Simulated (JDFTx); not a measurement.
Run report: CO2, geometry relaxation (part 1 of 3)

System: CO2 (I-42d, 6 atoms in the cell).
Method: Kohn-Sham DFT of a periodic cell, PBEsol, PseudoDojo-SR-PBEsol-0.4.1-standard, no spin polarisation (JDFTx 1.7.0 (patched build)).

The structure derives from a Materials Project entry.

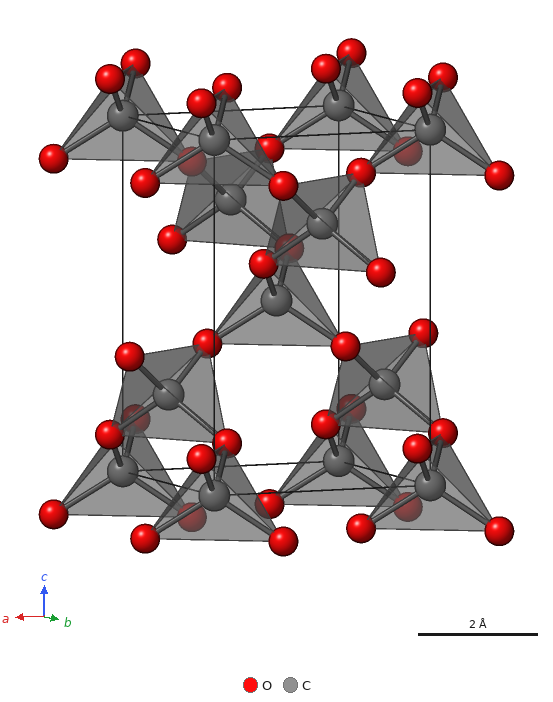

Figure 1. The input geometry (polyhedral view of the cell 2 times as large as that of the calculation, set on its symmetry axes, seen at an oblique angle; polyhedra are completed across the faces of the cell). An atom can appear more than once, as a periodic image.

### Key numbers

| quantity | value |
| --- | --- |
| outcome | converged |
| space group (tolerance 0.01 Å) | I-42d (122) |
| electrons treated | 32 |
| free energy | −2048.2369 eV |
| gap on the k-point mesh | 7.67 eV |
| pressure | 0.10 GPa |
| final volume | 45.55 Å³ |
| largest force (length of the vector) at the end | 0.015 eV/Å |
| final cell | a = 4.060 Å, b = 4.060 Å, c = 4.060 Å, α = 122.30°, β = 122.30°, γ = 86.06° |
| hardware | 2 threads of Arm Neoverse V2, 24 GiB of memory available, shared host |

### Input
```
lattice \
   -3.7316932009     3.7316932009     3.7316932009 \
    3.7316932009    -3.7316932009     3.7316932009 \
    5.6957441437     5.6957441437    -5.6957441437
coords-type Lattice
ion O      0.8750000000     0.9597980000     0.5847980000 1
ion O      0.3750000000     0.2902020000     0.4152020000 1
ion O      0.0402020000     0.6250000000     0.9152020000 1
ion O      0.7097980000     0.1250000000     0.0847980000 1
ion C      0.0000000000     0.0000000000     0.0000000000 1
ion C      0.7500000000     0.2500000000     0.5000000000 1

ion-species pseudo/O.upf
ion-species pseudo/C.upf
elec-cutoff 42 336
elec-ex-corr gga-PBEsol
kpoint-folding 7 7 7
elec-smearing Fermi 0.0018374661
elec-n-bands 23
electronic-SCF nIterations 100 energyDiffThreshold 1e-09
electronic-minimize nIterations 30 energyDiffThreshold 1e-7
forces-output-coords Cartesian
lattice-minimize nIterations 40 energyDiffThreshold 1e-6

dump-name run.$VAR
dump End Ecomponents EigStats BandEigs Kpoints Forces Stress ElecDensity Dtot KEdensity
```

Launch command:
```bash
jdftx -c 2 -i CO2.in -o CO2.out
```

### The program's output
```
*************** JDFTx 1.7.0 (patched build) ***************

Input parsed successfully to the following command list (including defaults):
[... the input with its defaults ...]

---------- Setting up symmetries ----------

Non-trivial transmission matrix:
[   1   0   0  ]
[   0   1   0  ]
[   1   1   1  ]
with reduced lattice vectors:
[      0.000000      7.463386      3.731693  ]
[      7.463386      0.000000      3.731693  ]
[      0.000000      0.000000     -5.695744  ]

Found 16 point-group symmetries of the bravais lattice
Found 8 space-group symmetries with basis
Applied RMS atom displacement 6.72598e-17 bohrs to make symmetries exact.

---------- Initializing the Grid ----------
R =
[     -3.73169      3.73169      3.73169  ]
[      3.73169     -3.73169      3.73169  ]
[      5.69574      5.69574     -5.69574  ]
unit cell volume = 317.265
G =
[ 1.32588e-17   0.841868   0.551568  ]
[   0.841868 1.32588e-17   0.551568  ]
[   0.841868   0.841868 4.83956e-18  ]
Minimum fftbox size, Smin = [  68  68  68  ]
Chosen fftbox size, S = [  70  70  70  ]

---------- Initializing tighter grid for wavefunction operations ----------
R =
[     -3.73169      3.73169      3.73169  ]
[      3.73169     -3.73169      3.73169  ]
[      5.69574      5.69574     -5.69574  ]
unit cell volume = 317.265
G =
[ 1.32588e-17   0.841868   0.551568  ]
[   0.841868 1.32588e-17   0.551568  ]
[   0.841868   0.841868 4.83956e-18  ]
Minimum fftbox size, Smin = [  48  48  48  ]
Chosen fftbox size, S = [  48  48  48  ]

---------- Exchange Correlation functional ----------
Initalized PBEsol GGA exchange.
Initalized PBEsol GGA correlation.

---------- Setting up pseudopotentials ----------
Width of ionic core gaussian charges (only for fluid interactions / plotting) set to 0

Reading pseudopotential file 'pseudo/O.upf':
  'O' pseudopotential, 'PBESOL' functional
  Generated using ONCVPSP code by D. R. Hamann
  6 valence electrons, 2 orbitals, 5 projectors, 936 radial grid points, with lMax = 2
    2S    l: 0   occupation:  2.0   eigenvalue: -0.874950
    2P    l: 1   occupation:  4.0   eigenvalue: -0.329796
  Core radius for overlap checks: 1.39 bohrs.

Reading pseudopotential file 'pseudo/C.upf':
  'C' pseudopotential, 'PBESOL' functional
  Generated using ONCVPSP code by D. R. Hamann
  4 valence electrons, 2 orbitals, 4 projectors, 1001 radial grid points, with lMax = 1
    2S    l: 0   occupation:  2.0   eigenvalue: -0.501565
    2P    l: 1   occupation:  2.0   eigenvalue: -0.192331
  Core radius for overlap checks: 1.21 bohrs.

Initialized 2 species with 6 total atoms.

Folded 1 k-points by 7x7x7 to 343 k-points.

---------- Setting up k-points, bands, fillings ----------
Adding inversion symmetry to k-mesh for non-inversion-symmetric unit cell.
Reduced to 40 k-points under symmetry.
Computing the number of bands and number of electrons
Calculating initial fillings.
nElectrons:  32.000000   nBands: 23   nStates: 40

----- Setting up reduced wavefunction bases (one per k-point) -----
average nbasis = 4124.948 , ideal nbasis = 4124.680

---------- Setting up ewald sum ----------
Optimum gaussian width for ewald sums = 2.003618 bohr.
Real space sum over 1331 unit cells with max indices [  5  5  5  ]
Reciprocal space sum over 3375 terms with max indices [  7  7  7  ]

---------- Allocating electronic variables ----------
Initializing wave functions:  linear combination of atomic orbitals
O pseudo-atom occupations:   s ( 2 )  p ( 4 )
C pseudo-atom occupations:   s ( 2 )  p ( 2 )
	FillingsUpdate:  mu: +0.300000000  nElectrons: 32.000000
LCAOMinimize: Iter:   0  F: -74.5723288947510810  |grad|_K:  5.576e-03  alpha:  1.000e+00
	FillingsUpdate:  mu: +0.243851420  nElectrons: 32.000000
LCAOMinimize: Iter:   1  F: -74.7660108155500183  |grad|_K:  7.029e-04  alpha:  4.303e-01  linmin: -3.365e-01  cgtest:  6.466e-01
LCAOMinimize: Encountered beta<0, resetting CG.
[... 11 lines of inner loops ...]
	FillingsUpdate:  mu: +0.237570046  nElectrons: 32.000000
LCAOMinimize: Iter:   7  F: -74.7704387824396406  |grad|_K:  5.349e-09  alpha:  8.167e-01  linmin: -2.097e-01  cgtest:  6.956e-01
LCAOMinimize: Encountered beta<0, resetting CG.
LCAOMinimize: Converged (|Delta F|<1.000000e-06 for 2 iters).

--------- Lattice Minimization ---------

-------- Electronic minimization -----------
Will mix electronic density at each iteration.
	FillingsUpdate:  mu: +0.237570046  nElectrons: 32.000000
	FillingsUpdate:  mu: +0.225486838  nElectrons: 32.000000
SCF: Cycle:  0   F: -75.182292997439518   dF: -4.119e-01   |Residual|: 3.332e-01   |deigs|: 3.036e-02
	FillingsUpdate:  mu: +0.213980558  nElectrons: 32.000000
SCF: Cycle:  1   F: -75.261081220444211   dF: -7.879e-02   |Residual|: 1.469e-01   |deigs|: 2.439e-02
	FillingsUpdate:  mu: +0.224498738  nElectrons: 32.000000
SCF: Cycle:  2   F: -75.269283674003717   dF: -8.202e-03   |Residual|: 4.727e-02   |deigs|: 1.641e-02
	FillingsUpdate:  mu: +0.228772941  nElectrons: 32.000000
SCF: Cycle:  3   F: -75.270203265304701   dF: -9.196e-04   |Residual|: 1.314e-02   |deigs|: 6.919e-03
	FillingsUpdate:  mu: +0.229000006  nElectrons: 32.000000
SCF: Cycle:  4   F: -75.270242708880815   dF: -3.944e-05   |Residual|: 2.141e-03   |deigs|: 5.501e-04
	FillingsUpdate:  mu: +0.229218157  nElectrons: 32.000000
SCF: Cycle:  5   F: -75.270247624913097   dF: -4.916e-06   |Residual|: 7.250e-04   |deigs|: 1.872e-04
	FillingsUpdate:  mu: +0.229255710  nElectrons: 32.000000
SCF: Cycle:  6   F: -75.270249017788998   dF: -1.393e-06   |Residual|: 1.803e-04   |deigs|: 7.148e-05
	FillingsUpdate:  mu: +0.229259444  nElectrons: 32.000000
SCF: Cycle:  7   F: -75.270249649566850   dF: -6.318e-07   |Residual|: 1.349e-04   |deigs|: 1.043e-04
	FillingsUpdate:  mu: +0.229277737  nElectrons: 32.000000
SCF: Cycle:  8   F: -75.270249882042492   dF: -2.325e-07   |Residual|: 4.025e-05   |deigs|: 9.025e-05
	FillingsUpdate:  mu: +0.229282808  nElectrons: 32.000000
SCF: Cycle:  9   F: -75.270250002926588   dF: -1.209e-07   |Residual|: 2.019e-05   |deigs|: 8.950e-05
	FillingsUpdate:  mu: +0.229278686  nElectrons: 32.000000
SCF: Cycle: 10   F: -75.270250043227364   dF: -4.030e-08   |Residual|: 8.462e-06   |deigs|: 4.947e-05
	FillingsUpdate:  mu: +0.229279394  nElectrons: 32.000000
SCF: Cycle: 11   F: -75.270250065528430   dF: -2.230e-08   |Residual|: 1.196e-05   |deigs|: 5.846e-05
	FillingsUpdate:  mu: +0.229280398  nElectrons: 32.000000
SCF: Cycle: 12   F: -75.270250074729802   dF: -9.201e-09   |Residual|: 6.208e-06   |deigs|: 5.935e-05
	FillingsUpdate:  mu: +0.229280726  nElectrons: 32.000000
SCF: Cycle: 13   F: -75.270250079257934   dF: -4.528e-09   |Residual|: 5.660e-06   |deigs|: 5.906e-05
	FillingsUpdate:  mu: +0.229281278  nElectrons: 32.000000
SCF: Cycle: 14   F: -75.270250081637684   dF: -2.380e-09   |Residual|: 2.307e-06   |deigs|: 6.414e-05
	FillingsUpdate:  mu: +0.229280910  nElectrons: 32.000000
SCF: Cycle: 15   F: -75.270250082685848   dF: -1.048e-09   |Residual|: 4.680e-06   |deigs|: 6.984e-05
	FillingsUpdate:  mu: +0.229280930  nElectrons: 32.000000
SCF: Cycle: 16   F: -75.270250083142386   dF: -4.565e-10   |Residual|: 5.223e-06   |deigs|: 4.319e-05
	FillingsUpdate:  mu: +0.229280932  nElectrons: 32.000000
SCF: Cycle: 17   F: -75.270250083383687   dF: -2.413e-10   |Residual|: 6.906e-06   |deigs|: 4.735e-05
SCF: Converged (|Delta E|<1.000000e-09 for 2 iters).

Setting wave functions to eigenvectors of Hamiltonian
# Lattice vectors:
R =
[     -3.73169      3.73169      3.73169  ]
[      3.73169     -3.73169      3.73169  ]
[      5.69574      5.69574     -5.69574  ]
unit cell volume = 317.265

# Strain tensor in Cartesian coordinates:
[            0            0            0  ]
[            0            0            0  ]
[            0            0            0  ]

# Stress tensor in Cartesian coordinates [Eh/a0^3]:
[  0.000211151            0            0  ]
[            0  0.000211151            0  ]
[            0            0   0.00026184  ]

# Ionic positions in lattice coordinates:
ion O   0.875000000000000   0.959798000000000   0.584798000000000 1
ion O   0.375000000000000   0.290202000000000   0.415202000000000 1
ion O   0.040202000000000   0.625000000000000   0.915202000000000 1
ion O   0.709798000000000   0.125000000000000   0.084798000000000 1
ion C   0.000000000000000   0.000000000000000  -0.000000000000000 1
ion C   0.750000000000000   0.250000000000000   0.500000000000000 1

# Forces in Cartesian coordinates:
force O   0.004277293334135   0.000000000000000   0.000000000000000 1
force O  -0.004277293334135   0.000000000000000   0.000000000000000 1
force O   0.000000000000000  -0.004277293334135   0.000000000000000 1
force O   0.000000000000001   0.004277293334135   0.000000000000000 1
force C   0.000000000000000   0.000000000000000   0.000000000000000 1
force C   0.000000000000000   0.000000000000000   0.000000000000000 1

# Energy components:
   Eewald =      -54.8487178957417356
       EH =       21.2030250496443244
     Eloc =      -64.9493135788438138
      Enl =      -10.9641320985579576
      Exc =      -20.7048946371035534
 Exc_core =        2.5738687630110340
       KE =       52.4199143142080359
-------------------------------------
     Etot =      -75.2702500833836723
       TS =        0.0000000000000155
-------------------------------------
        F =      -75.2702500833836865

LatticeMinimize: Iter:   0  F: -75.270250083383687  |grad|_K:  2.036e-02

#--- Lowdin population analysis ---
# oxidation-state O -0.297 -0.297 -0.297 -0.297
# oxidation-state C +0.759 +0.759

-------- Electronic minimization -----------
Will mix electronic density at each iteration.
	FillingsUpdate:  mu: +0.229280932  nElectrons: 32.000000
	FillingsUpdate:  mu: +0.231597569  nElectrons: 32.000000
SCF: Cycle:  0   F: -75.270603690898312   dF: -4.108e-05   |Residual|: 1.763e-03   |deigs|: 1.952e-04
	FillingsUpdate:  mu: +0.231613025  nElectrons: 32.000000
SCF: Cycle:  1   F: -75.270605408386260   dF: -1.717e-06   |Residual|: 8.208e-04   |deigs|: 1.526e-04
	FillingsUpdate:  mu: +0.231565140  nElectrons: 32.000000
SCF: Cycle:  2   F: -75.270605675119683   dF: -2.667e-07   |Residual|: 1.718e-04   |deigs|: 1.025e-04
	FillingsUpdate:  mu: +0.231550363  nElectrons: 32.000000
SCF: Cycle:  3   F: -75.270605721224271   dF: -4.610e-08   |Residual|: 5.658e-05   |deigs|: 5.336e-05
	FillingsUpdate:  mu: +0.231551312  nElectrons: 32.000000
SCF: Cycle:  4   F: -75.270605736137512   dF: -1.491e-08   |Residual|: 1.059e-05   |deigs|: 4.615e-05
	FillingsUpdate:  mu: +0.231550979  nElectrons: 32.000000
SCF: Cycle:  5   F: -75.270605742085664   dF: -5.948e-09   |Residual|: 7.932e-06   |deigs|: 4.437e-05
	FillingsUpdate:  mu: +0.231551551  nElectrons: 32.000000
SCF: Cycle:  6   F: -75.270605744511585   dF: -2.426e-09   |Residual|: 4.890e-06   |deigs|: 3.950e-05
	FillingsUpdate:  mu: +0.231551665  nElectrons: 32.000000
SCF: Cycle:  7   F: -75.270605745632835   dF: -1.121e-09   |Residual|: 2.263e-06   |deigs|: 3.904e-05
	FillingsUpdate:  mu: +0.231551603  nElectrons: 32.000000
SCF: Cycle:  8   F: -75.270605746173842   dF: -5.410e-10   |Residual|: 2.999e-06   |deigs|: 9.287e-05
	FillingsUpdate:  mu: +0.231551670  nElectrons: 32.000000
SCF: Cycle:  9   F: -75.270605746410027   dF: -2.362e-10   |Residual|: 1.652e-06   |deigs|: 4.845e-05
SCF: Converged (|Delta E|<1.000000e-09 for 2 iters).

Setting wave functions to eigenvectors of Hamiltonian
# Lattice vectors:
R =
[     -3.72632      3.72632      3.72632  ]
[      3.72632     -3.72632      3.72632  ]
[      5.68557      5.68557     -5.68557  ]
unit cell volume = 315.787

# Strain tensor in Cartesian coordinates:
[  -0.00144013            0            0  ]
[            0  -0.00144013            0  ]
[            0            0  -0.00178585  ]

# Stress tensor in Cartesian coordinates [Eh/a0^3]:
[   0.00015372            0            0  ]
[            0   0.00015372            0  ]
[            0            0   0.00021399  ]

# Ionic positions in lattice coordinates:
ion O   0.875000000000000   0.960371103562359   0.585371103562359 1
ion O   0.375000000000000   0.289628896437641   0.414628896437641 1
ion O   0.039628896437641   0.625000000000000   0.914628896437641 1
ion O   0.710371103562359   0.125000000000000   0.085371103562359 1
ion C   0.000000000000000   0.000000000000000  -0.000000000000000 1
ion C   0.750000000000000   0.250000000000000   0.500000000000000 1

# Forces in Cartesian coordinates:
force O   0.002075801850453   0.000000000000000   0.000000000000000 1
force O  -0.002075801850454  -0.000000000000000  -0.000000000000000 1
force O   0.000000000000000  -0.002075801850453   0.000000000000000 1
force O  -0.000000000000000   0.002075801850453  -0.000000000000000 1
force C  -0.000000000000000  -0.000000000000000  -0.000000000000000 1
force C  -0.000000000000000  -0.000000000000000  -0.000000000000000 1

# Energy components:
   Eewald =      -54.8739587151309891
       EH =       21.2213050609411518
     Eloc =      -64.9692980319315581
      Enl =      -10.9884789338664817
      Exc =      -20.7198170297477198
 Exc_core =        2.5738687831424545
       KE =       52.4857731201831470
-------------------------------------
     Etot =      -75.2706057464100127
       TS =        0.0000000000000151
-------------------------------------
        F =      -75.2706057464100269

LatticeMinimize: Iter:   1  F: -75.270605746410027  |grad|_K:  1.472e-02  alpha:  1.000e+00  linmin: -3.421e-01

#--- Lowdin population analysis ---
# oxidation-state O -0.297 -0.297 -0.297 -0.297
# oxidation-state C +0.760 +0.760

-------- Electronic minimization -----------
Will mix electronic density at each iteration.
	FillingsUpdate:  mu: +0.231551670  nElectrons: 32.000000
	FillingsUpdate:  mu: +0.236211359  nElectrons: 32.000000
SCF: Cycle:  0   F: -75.271000180020636   dF: -7.842e-05   |Residual|: 3.097e-03   |deigs|: 1.473e-04
	FillingsUpdate:  mu: +0.236278958  nElectrons: 32.000000
SCF: Cycle:  1   F: -75.271006265241894   dF: -6.085e-06   |Residual|: 1.267e-03   |deigs|: 2.126e-04
	FillingsUpdate:  mu: +0.236178071  nElectrons: 32.000000
SCF: Cycle:  2   F: -75.271006956665829   dF: -6.914e-07   |Residual|: 3.724e-04   |deigs|: 1.410e-04
	FillingsUpdate:  mu: +0.236134181  nElectrons: 32.000000
SCF: Cycle:  3   F: -75.271007069063373   dF: -1.124e-07   |Residual|: 9.248e-05   |deigs|: 6.027e-05
	FillingsUpdate:  mu: +0.236134616  nElectrons: 32.000000
SCF: Cycle:  4   F: -75.271007095043331   dF: -2.598e-08   |Residual|: 2.480e-05   |deigs|: 2.084e-05
	FillingsUpdate:  mu: +0.236132887  nElectrons: 32.000000
SCF: Cycle:  5   F: -75.271007105288106   dF: -1.024e-08   |Residual|: 1.390e-05   |deigs|: 2.211e-05
	FillingsUpdate:  mu: +0.236133360  nElectrons: 32.000000
SCF: Cycle:  6   F: -75.271007109219454   dF: -3.931e-09   |Residual|: 4.486e-06   |deigs|: 2.116e-05
	FillingsUpdate:  mu: +0.236133350  nElectrons: 32.000000
SCF: Cycle:  7   F: -75.271007110893635   dF: -1.674e-09   |Residual|: 4.754e-06   |deigs|: 1.688e-05
	FillingsUpdate:  mu: +0.236133443  nElectrons: 32.000000
SCF: Cycle:  8   F: -75.271007111751331   dF: -8.577e-10   |Residual|: 1.063e-06   |deigs|: 3.416e-05
	FillingsUpdate:  mu: +0.236133498  nElectrons: 32.000000
SCF: Cycle:  9   F: -75.271007112095234   dF: -3.439e-10   |Residual|: 2.378e-06   |deigs|: 1.818e-05
SCF: Converged (|Delta E|<1.000000e-09 for 2 iters).

Setting wave functions to eigenvectors of Hamiltonian
# Lattice vectors:
R =
[     -3.71599      3.71599      3.71599  ]
[      3.71599     -3.71599      3.71599  ]
[      5.66236      5.66236     -5.66236  ]
unit cell volume = 312.757

# Strain tensor in Cartesian coordinates:
[  -0.00420781            0            0  ]
[            0  -0.00420781            0  ]
[            0            0  -0.00586173  ]

# Stress tensor in Cartesian coordinates [Eh/a0^3]:
[  5.22817e-05            0            0  ]
[            0  5.22817e-05            0  ]
[            0            0  0.000119807  ]

# Ionic positions in lattice coordinates:
ion O   0.875000000000000   0.960916261886293   0.585916261886293 1
ion O   0.375000000000000   0.289083738113707   0.414083738113707 1
ion O   0.039083738113707   0.625000000000000   0.914083738113707 1
ion O   0.710916261886293   0.125000000000000   0.085916261886293 1
ion C   0.000000000000000   0.000000000000000  -0.000000000000000 1
ion C   0.750000000000000   0.250000000000000   0.500000000000000 1

# Forces in Cartesian coordinates:
force O  -0.001384869544301  -0.000000000000000  -0.000000000000000 1
force O   0.001384869544301   0.000000000000000  -0.000000000000000 1
force O   0.000000000000000   0.001384869544301   0.000000000000000 1
force O   0.000000000000000  -0.001384869544301  -0.000000000000000 1
force C  -0.000000000000000   0.000000000000000  -0.000000000000000 1
force C  -0.000000000000000  -0.000000000000000  -0.000000000000000 1
```
